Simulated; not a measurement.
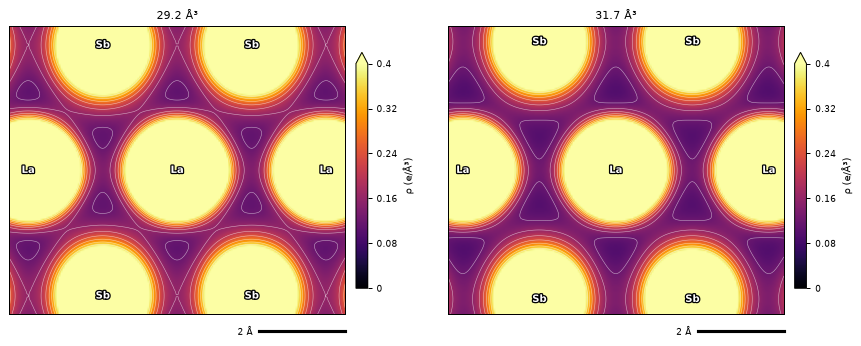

LaSb. The valence charge density (pseudo) of cells scaled evenly to different volumes (given per atom above each panel), on the (110) plane of each (indices in the axes of the cell below), at one length scale and on one colour scale.

A structure from a database of computed crystals, not necessarily the ambient phase.

All numbers below come from Kohn-Sham DFT of a periodic cell, PBE, built-in PAW.

Core electrons are frozen (PAW), and the valence fields are smoothed inside the atomic spheres.

The largest cell:

```cif
data_structure
_symmetry_space_group_name_H-M 'P 1'
_symmetry_Int_Tables_number 1
_cell_length_a 4.2254
_cell_length_b 4.2254
_cell_length_c 3.5498
_cell_angle_alpha 90.000
_cell_angle_beta 90.000
_cell_angle_gamma 90.000
_cell_volume 63.38
loop_
_atom_site_label
_atom_site_type_symbol
_atom_site_fract_x
_atom_site_fract_y
_atom_site_fract_z
_atom_site_occupancy
La1 La 0.00000 0.00000 0.00000 1
Sb1 Sb 0.50000 0.50000 0.50000 1
```

| volume (Å³/atom) | La–Sb contact in the plane (Å) | ρ at its midpoint (e/Å³) | pressure (GPa) | 
| --- | --- | --- | --- |
| 29.25 | 3.384 | 0.161 | 2.4 | 
| 30.47 | 3.430 | ? | ? | 
| 31.69 | 3.475 | 0.141 | −2.1 | 

Question: Estimate the missing row, and compare with the calculation.

Answer: Over the known rows ln ρ falls by 1.46 per Å of La–Sb distance (the line through the two), which gives 0.151 e/Å³ at 3.430 Å; the calculation gives 0.151 e/Å³. For the pressure, a straight line in volume between the neighbouring rows gives 0.2 GPa; the calculation gives −0.1.

Cost: 3 timed runs behind this (PBE single point; inputs of 2 atoms) took 2.6 s of wall time each, on 2 threads of Arm Neoverse V1. Launch command: `dft run input.yaml --threads 2 --pin off --max-ram 5120MiB --backend cpu --events-out ev --progress --plain --runs-dir out`. The hosts were shared, so the times are rough. The program was a development build.
